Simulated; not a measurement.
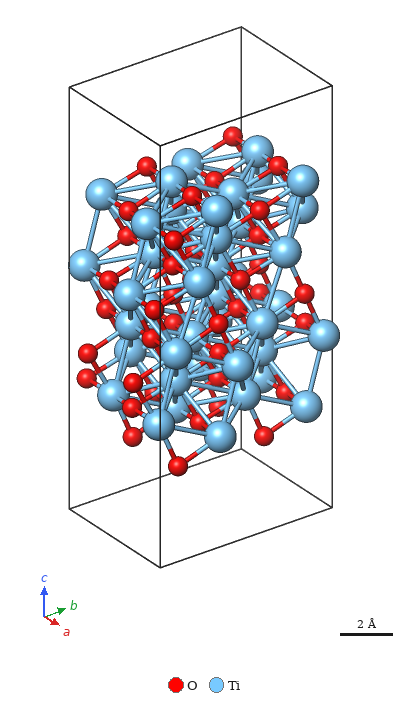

Fig. 1: The input geometry (ball-and-stick view of the 2 × 2 repeat of the cell, with the vacuum cut short, seen slightly off an axis). An atom can appear more than once, as a periodic image.

Single-point calculation of TiO (part 1 of 2)

System: TiO (slab, 20 atoms in the cell).
Method: DFT PBE, scalar-relativistic, plane waves, PAW, no spin polarisation.

The structure derives from an entry of the Crystallography Open Database. It belongs to a series of runs on one base structure; here: (0 0 1) slab cut from the bulk. Figures and captions count atoms from 1; the log counts them from 0 in places.

The program's output:
```
Warning: crystal.symmetry: narrowed to the stabiliser of the k-point mesh — unitary ops 2 → 1; excluded 1 operation that carries a point of the 9×8×1 mesh (shift [0, 0, 0]) off the mesh (the run samples exactly the mesh kpoints.mp_grid names, as under crystal.symmetry.detect: false, and its converged state has the mesh's symmetry, not the crystal's; ε∞, the Born charges and the force constants of a linear response (`dielectric:` by the response, `phonons.method: dfpt`) are averaged over those of the crystal's operations that the state keeps within a tolerance, where `mesh_tensors`, `unaveraged_element` or `gamma_mean_max_change_ev_ang2` stands beside them; a row that `dielectric.field_direction` solves alone is averaged likewise, with nothing beside; a Γ-centred mesh of equal divisions is mapped onto itself by every operation and keeps the whole group, as does a half-shifted one under kpoints.further_shifts: images)
Engine: dft, aarch64-unknown-linux-gnu
Pseudopotentials: kind: paw
Pseudopotential: O, paw, valence charge 6, recommended cutoff 420 eV (normal), O.paw
Pseudopotential: Ti, paw, valence charge 12, recommended cutoff 420 eV (normal), Ti.paw
Functional definition: PBE
  parameter kappa = 0.804
  parameter beta = 0.06672455060314922
  exchange = pbe_x(kappa = kappa, mu = beta*pi^2/3)
  correlation = pbe_c(beta = beta)
Crystal: 20 atoms, lattice volume = 489.888 Å³
Basis set: ecut = 420 eV, 9529 PW (Γ), exchange–correlation on 60×72×360 points (8 copies of the dense FFT grid, shifted against one another)
Bands: 110, of which v1, the nominal top of the filled ones, is band 90 counted from 1 (89 counted from 0)
Symmetry: 1 space group operations
k-points: 37 of 72 (time reversal used)
Non-local potential: O, projectors of the file, l = 0: 2, l = 1: 2, l = 2: 1
Non-local potential: Ti, projectors of the file, l = 0: 3, l = 1: 2, l = 2: 3, l = 3: 1
PAW form: soft (Blöchl's): semilocal exchange-correlation on the pseudo side does not see the compensation charge
PAW one-centre angular grid: O, 110 points (default); XC on 64 Gauss nodes
PAW one-centre angular grid: Ti, 590 points (default); XC on 64 Gauss nodes
Initial density: superposition of atomic densities (neutral atoms: chi_scale 0, normalization atom), corrected by the library's trained network
Initial wavefunctions: pseudopotential atomic-orbital guess
Functional: x = pbe(κ = 0.804, μ = 0.2195149727645171), c = pbe(β = 0.06672455060314922)
SCF iter   1: F=—  HF=-30692.410278 eV  |F-HF|=—  |Δ(HF+E_count)|=         —  Δρ=1.48e-2  dr2=6.04e0  ethr=1.77e-3  p=0.293 e·Å  D=1.08e-1 V/Å  ΔV_dip=-2.73 eV  dr2_dipole=2.01e0  V_vac-E_F(+/−)=3.16/5.88 eV  ⟨swp⟩=7.1  Hψ=17509  notcnv=0
efield: sawtooth ramp at fractional position 0.9800 (placed from the atoms, in the widest stretch of the axis that holds none; the zero of the levels goes with the place), width 0.0400; the density the first Hamiltonian is built on has a dipole p = 0.293 e·Å; the dipole correction subtracts the counter field D = 1.08e-1 V/Å, which shifts the + side's vacuum level by -2.73 eV against the − side's; the planar-averaged density in the ramp window peaks in size at 2.2e-5 e/Å³
preconditioner: auto → LDOS  [metal: Δε(μ)=0.017 eV  Ē_g=8.874 eV  σ=0.100 eV  W_gap=0.09  n_scr=100 (ndim 8)  ℏωp=16.8 eV  f_vac=0.518  D(μ)=8.49/eV (n_scr^D=52)  β→1.0]
SCF iter   2: F=—  HF=-30692.713954 eV  |F-HF|=—  |Δ(HF+E_count)|=   3.04e-1  Δρ=2.41e-2  dr2=9.70e0  ethr=1.77e-3  p=0.281 e·Å  D=1.04e-1 V/Å  ΔV_dip=-2.62 eV  dr2_dipole=2.15e0  V_vac-E_F(+/−)=2.97/5.59 eV  ⟨swp⟩=2.6  Hψ=6404  notcnv=0  defer=382
SCF iter   3: F=—  HF=-30692.252461 eV  |F-HF|=—  |Δ(HF+E_count)|=   4.61e-1  Δρ=9.55e-3  dr2=8.98e-1  ethr=1.77e-3  p=0.284 e·Å  D=1.05e-1 V/Å  ΔV_dip=-2.65 eV  dr2_dipole=1.45e-3  V_vac-E_F(+/−)=3.04/5.68 eV  ⟨swp⟩=2.2  Hψ=4439  notcnv=0  defer=382
SCF iter   4: F=—  HF=-30692.195164 eV  |F-HF|=—  |Δ(HF+E_count)|=   5.73e-2  Δρ=3.55e-3  dr2=1.58e-1  ethr=4.99e-4  p=0.290 e·Å  D=1.07e-1 V/Å  ΔV_dip=-2.70 eV  dr2_dipole=2.12e-2  V_vac-E_F(+/−)=3.05/5.75 eV  ⟨swp⟩=2.1  Hψ=5485  notcnv=0  defer=384
SCF iter   5: F=—  HF=-30692.187524 eV  |F-HF|=—  |Δ(HF+E_count)|=   7.64e-3  Δρ=7.33e-4  dr2=1.45e-2  ethr=8.78e-5  p=0.289 e·Å  D=1.07e-1 V/Å  ΔV_dip=-2.70 eV  dr2_dipole=4.75e-3  V_vac-E_F(+/−)=3.05/5.74 eV  ⟨swp⟩=2.0  Hψ=4468  notcnv=0  defer=384
SCF iter   6: F=—  HF=-30692.187106 eV  |F-HF|=—  |Δ(HF+E_count)|=   4.18e-4  Δρ=3.06e-4  dr2=1.88e-3  ethr=8.07e-6  p=0.289 e·Å  D=1.07e-1 V/Å  ΔV_dip=-2.69 eV  dr2_dipole=6.74e-4  V_vac-E_F(+/−)=3.04/5.73 eV  ⟨swp⟩=2.0  Hψ=5013  notcnv=0  defer=384
SCF iter   7: F=—  HF=-30692.187116 eV  |F-HF|=—  |Δ(HF+E_count)|=   9.54e-6  Δρ=1.21e-4  dr2=2.56e-4  ethr=1.04e-6  p=0.289 e·Å  D=1.07e-1 V/Å  ΔV_dip=-2.69 eV  dr2_dipole=7.89e-5  V_vac-E_F(+/−)=3.04/5.73 eV  ⟨swp⟩=2.0  Hψ=4597  notcnv=0  defer=384
SCF iter   8: F=—  HF=-30692.187142 eV  |F-HF|=—  |Δ(HF+E_count)|=   2.65e-5  Δρ=8.70e-5  dr2=1.08e-4  ethr=1.42e-7  p=0.289 e·Å  D=1.07e-1 V/Å  ΔV_dip=-2.69 eV  dr2_dipole=1.19e-5  V_vac-E_F(+/−)=3.04/5.73 eV  ⟨swp⟩=2.0  Hψ=4876  notcnv=0  defer=384
SCF iter   9: F=—  HF=-30692.187138 eV  |F-HF|=—  |Δ(HF+E_count)|=   4.91e-6  Δρ=3.08e-5  dr2=7.61e-6  ethr=5.99e-8  p=0.289 e·Å  D=1.07e-1 V/Å  ΔV_dip=-2.69 eV  dr2_dipole=1.67e-9  V_vac-E_F(+/−)=3.04/5.73 eV  ⟨swp⟩=2.0  Hψ=4128  notcnv=0  defer=384
SCF iter  10: F=—  HF=-30692.187620 eV  |F-HF|=—  |Δ(HF+E_count)|=   4.83e-4  Δρ=2.18e-5  dr2=4.39e-6  ethr=4.23e-9  p=0.289 e·Å  D=1.07e-1 V/Å  ΔV_dip=-2.69 eV  dr2_dipole=2.72e-7  V_vac-E_F(+/−)=3.04/5.73 eV  ⟨swp⟩=3.2  Hψ=6565  notcnv=0  defer=374
SCF iter  11: F=—  HF=-30692.187621 eV  |F-HF|=—  |Δ(HF+E_count)|=   3.33e-7  Δρ=7.71e-6  dr2=5.39e-7  ethr=2.44e-9  p=0.289 e·Å  D=1.07e-1 V/Å  ΔV_dip=-2.69 eV  dr2_dipole=1.97e-9  V_vac-E_F(+/−)=3.04/5.73 eV  ⟨swp⟩=2.1  Hψ=4204  notcnv=0  defer=374
SCF iter  12: F=-30692.187621 eV  HF=-30692.187621 eV  |F-HF|=4.38e-8  |Δ(HF+E_count)|=   1.55e-7  Δρ=2.62e-6  dr2=4.44e-8  ethr=5.56e-11  p=0.289 e·Å  D=1.07e-1 V/Å  ΔV_dip=-2.69 eV  dr2_dipole=5.57e-10  V_vac-E_F(+/−)=3.04/5.73 eV  ⟨swp⟩=24.8  Hψ=39711  notcnv=0
SCF 1 converged in 12 iterations: F = -30692.187621 eV  dr2 = 4.44e-8
  Residual-converged pass: ⟨swp⟩=1.1  Hψ=4234  notcnv=0  max |occ|·‖R‖ = 7.1e-9 eV (tolerance 1.0e-8 eV)  dr2=4.44e-8  dr2_onsite=2.48e-9  max |Δocc| = 6.9e-12
  greatest PAW one-centre occupation: 0.999 electrons in one spin orbital (limit 2), on the Ti atom at site 3 (counted from 0), in its partial waves of l = 0
```

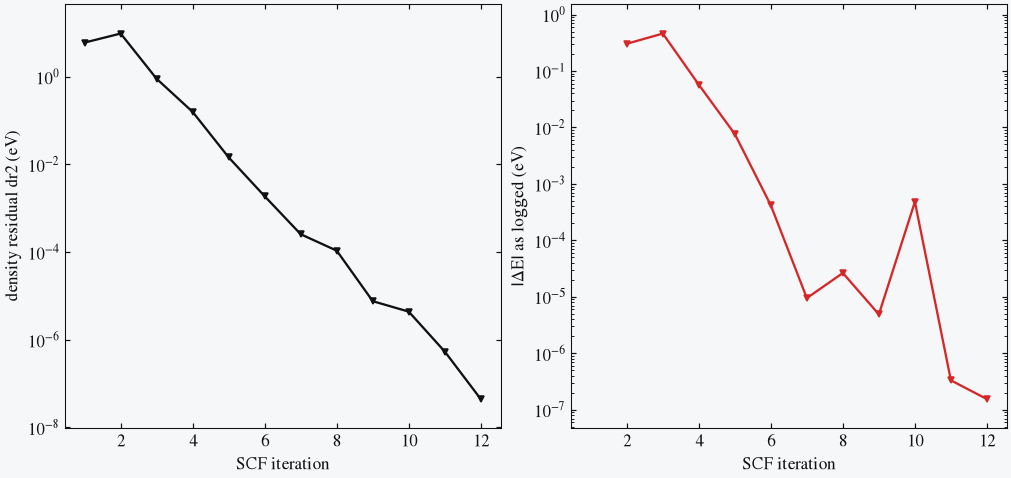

Fig. 2: Convergence of the self-consistent field: density residual dr2 and size of the energy change against the SCF iteration. The residual falls almost steadily, with no more than small rises.

```
WARN: The output density's exchange-correlation potential varies sharply where the density is thin. Do not read a vacuum level from v_tot or v_xc, or from such a field of the output density. On a cell that repeats whose density bears no net charge and no dipole along the vacuum's axis use v_es (v_loc + v_h of the components); under efield.dipole_correction with no amplitude use v_es + v_field, which holds any external_charges[].barrier, or the levels of the report's work_function block, which leave it out; under a non-zero efield.amplitude the vacuum is tilted and has no level; on a cell that repeats and bears such a dipole with no correction it is tilted too, and efield.dipole_correction with no amplitude gives each side of its ramp a level where efield: is served; in a cell that repeats whose density bears a net charge (total_charge, or a fill off its count) it is curved and has none; of a slab under crystal.periodic whose density bears no net charge use v_es, which has a level on each side, short of where the two are joined; of another it falls or rises all the way out and has none; of a slab beside external_charges read slab_vacuum_level instead, which it has where they leave it neutral. The grid or the basis barely resolves most such structure, and the values can differ between equally converged runs; as a rule a tighter scf.convergence.dr2_threshold does not remove it. Where the density itself ripples (under the LDA too) a higher basis.ecutwfc lessens it. The files hold the spikes' plane waves up to the density's cutoff. Files: v_tot_of_output_density and the like, and their columns of v_z.tsv (output.write_potential); v_xc_of_output_density and the like, and their columns of v_comp_z.tsv (output.write_potential_components). Measured: with its Gaussian average of σ = 0.25 Å subtracted twice, the exchange-correlation potential is over 0.1 eV at 72 of the grid points where the equally averaged density (valence and model cores) is under 1e-3 e/Å³, and 0.204 eV at the most among them, at an averaged density of 9.8e-4 e/Å³. The input density's (outcome.potential() and, of a run that writes arrays, v_tot and v_xc) is over 0.1 eV, so measured, at 237 points of its own thin density, 0.207 eV at the most. See output.write_potential in the manual, Limitations
SCF converged after 12 iterations
Free energy (F): -30692.187621 eV
Harris-Foulkes:  -30692.187621 eV  (|F-HF|=4.38e-8)
Internal energy: -30692.139675 eV  (E = F + TS)
E sigma→0 (E₀):  -30692.163648 eV
Entropy (-TS):   -0.047946 eV (-2.397 meV/atom)
Fermi energy:    3.921681 eV
Dipole field:    D = 0.106834 V/Å  (p = 0.289231 e·Å, saw-weighted, corrected)
Work function:   Φ+ = 3.0402 eV   Φ− = 5.7343 eV
Levels:          The Fermi level and band energies are counted from a zero that moves with the ramp; work functions are not
--- Per-component energies (eV) ---
  E_band       = -3231.001282
  E_kinetic    = 4484.053467
  E_local      = -212435.351031  (includes V_loc(G=0)·N_el)
  E_nonlocal   = 554.376121
  E_hartree    = 104200.095773
  E_xc         = -1717.963315
  E_vxc        = -2168.830168  (∫ρ·V_xc dr)
  E_paw        = -12053.577832  (= ΣΔE_a)
  E_vpaw       = -2060.010727  (= ΣTr[D̂ρ^β])
  E_aug_tail   = 0.025260  (compensation charges beyond the density's cutoff)
  E_efield     = 0.015450  (sawtooth field / dipole correction)
  E_vefield    = -5.431696  (∫n·V_field dr)
  E_ewald      = 86276.186432
  E_smearing   = -0.047946  (= −TS)
  E_closure    = 0.000000  (closes the sum)
  Σ components = -30692.187621   (vs F -30692.187621, Δ=0.00e0)
--- Forces (eV/Å), atoms counted from 1 ---
  atom   1  O      0.00000100     1.32639649     3.95331761
  atom   2  O     -0.00004960     0.36797174     1.18114854
  atom   3  Ti     0.00000416    -1.90784515    -1.90990539
  atom   4  Ti     0.00007163     0.42400133    -3.56353112
  atom   5  O     -0.00002107    -0.43050016     0.28554002
  atom   6  Ti     0.00003769     0.28176373    -0.26091429
  atom   7  O      0.00004286     0.05670585     0.12467638
  atom   8  Ti    -0.00006606     0.02742897    -0.03421118
  atom   9  Ti     0.00000679    -0.00694507     0.05279496
  atom  10  O      0.00000010    -0.07188834     0.13305731
  atom  11  O     -0.00004052    -0.05219616    -0.03391241
  atom  12  O     -0.00009139     0.02505377     0.02525096
  atom  13  Ti     0.00006706     0.04698061    -0.15672293
  atom  14  Ti     0.00016140     0.08800280     0.48714414
  atom  15  O     -0.00006629    -0.03225548    -0.19602563
  atom  16  Ti    -0.00001495    -0.13100987     0.30211654
  atom  17  O     -0.00001233     0.03924059     0.34337982
  atom  18  Ti    -0.00001345     0.89916865    -0.49408317
  atom  19  Ti    -0.00009659    -0.66232865    -0.65674863
  atom  20  O      0.00008061    -0.28768733     0.41749871
  max |Σ_I F_I| component: 1.30e-4 eV/Å
--- Stress (GPa, compression-positive) ---
       -2.689243       0.000111      -0.000031
        0.000111      -1.486317      -0.738581
       -0.000031      -0.738581      -2.110987
  P = ⅓ Tr σ = -2.0955 GPa (-20.955 kbar)
--- Band table (eV; the first three rows and the last of 37) ---
  k-point 0: bands = ["-53.8108", "-53.7456", "-53.6822", "-53.6686", "-53.6438", "-53.6345", "-53.5771", "-53.5181", "-53.1711", "-52.9360", "-30.4451", "-30.3383", "-30.2736", "-30.2415", "-30.1613", "-30.1519", "-30.1203", "-30.0937", "-30.0829", "-30.0731", "-30.0336", "-30.0106", "-29.9962", "-29.9626", "-29.9452", "-29.8955", "-29.8896", "-29.8694", "-29.8469", "-29.8181", "-29.7823", "-29.7257", "-29.6490", "-29.5968", "-29.5719", "-29.4818", "-29.4356", "-29.3866", "-29.0599", "-28.8337", "-17.1103", "-16.8632", "-16.5273", "-16.3819", "-16.3267", "-16.1877", "-15.8737", "-15.6510", "-14.9733", "-12.8680", "-3.3502", "-3.2409", "-3.2086", "-3.1075", "-3.0659", "-2.9336", "-2.9207", "-2.8576", "-2.7653", "-2.6700", "-2.4533", "-2.2247", "-2.0512", "-1.9099", "-1.7035", "-1.6564", "-1.3930", "-1.3513", "-1.2198", "-1.1949", "-1.0685", "-1.0131", "-0.8219", "-0.7983", "-0.6848", "-0.4645", "-0.1572", "0.9830", "1.1384", "1.1544", "1.4182", "1.4947", "2.2151", "3.0571", "3.2625", "3.2857", "3.3998", "3.4603", "3.4901", "3.6463", "3.8451", "4.0458", "4.1409", "4.2078", "4.4164", "4.5192", "4.5874", "4.6913", "4.7934", "4.9490", "4.9849", "5.0245", "5.2818", "5.3764", "5.4820", "5.5482", "5.5881", "5.6297", "5.6788", "5.7118"]
```

Run time: the PBE single point behind this (20 atoms in its input) took 4.4 min (wall time) on 2 threads of Arm Neoverse V1, with a peak memory of 1.7 GiB. Command: `dft run input.yaml --threads 2 --pin off --max-ram 5120MiB --backend cpu --events-out ev --progress --plain --runs-dir out`. The host was shared, so the time is rough. The program was a development build.
